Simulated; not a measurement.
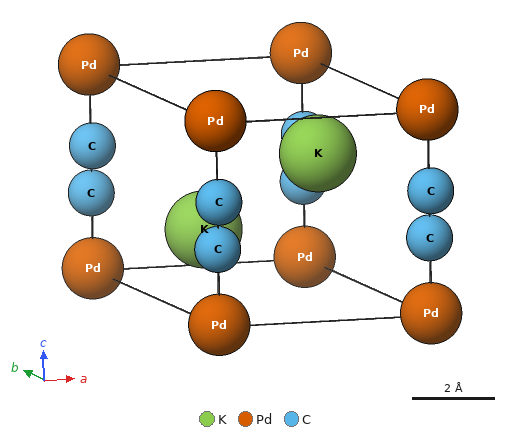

Crystal structure, spheres-only style, seen from a general direction. The outline marks the simulation cell.

The input file of the run:
```yaml
crystal:
  lattice:
    - [5.2706035828, 0.1023636812, -0.0460636566]
    - [-2.546652243, 4.4299641799, -0.0052473777]
    - [-0.0473232346, -0.0335469152, 5.3678219216]
  atoms:
    - { symbol: K, position: [0.6700683307, 0.3259988346, 0.7235644211] }
    - { symbol: K, position: [0.3318709201, 0.6768754045, 0.2724208491] }
    - { symbol: Pd, position: [-0.0073952484, -0.0078466277, 0.0132176088] }
    - { symbol: C, position: [0.0041627165, -0.0031630167, 0.6124449853] }
    - { symbol: C, position: [0.0012921531, 0.0081331492, 0.3783502339] }
basis:
  ecutwfc: 420
kpoints:
  mp_grid: { grid: [6, 6, 6] }
hamiltonian:
  xc: pbesol
scf:
  occupations: { method: gaussian, width: 0.02 }
output:
  forces: true
  stress: true
  eigenvalues: true
```

Run with DFT PBEsol, scalar-relativistic, plane waves, PAW and these settings: a plane-wave cutoff of 420 eV, k-points on a 6×6×6 grid, Gaussian smearing of 0.02 eV, no spin polarisation.

Classify it as metallic or gapped, with the value.

Answer. A semiconductor at this level, with a gap of 1.40 eV on the k-mesh (the true edges may lie between mesh points, so the gap can be somewhat smaller).

How far is the cell from zero pressure?

Answer. The computed pressure is -2.2 GPa (stretched: it would shrink). The stress isn't hydrostatic: its largest component is 3.5 GPa in size.

The cell started as a structure listed in the Materials Project. The cell was then strained or its atoms displaced on purpose. It went into a calculation with the program.

At this level of theory the cell isn't at rest (forces up to 2.1 eV/Å), so its distances can differ from those at equilibrium, the more so the softer the solid.

The PBEsol single point behind this (5 atoms in its input) took 37 s (wall time) on one thread (processor not recorded). The program was a development build.
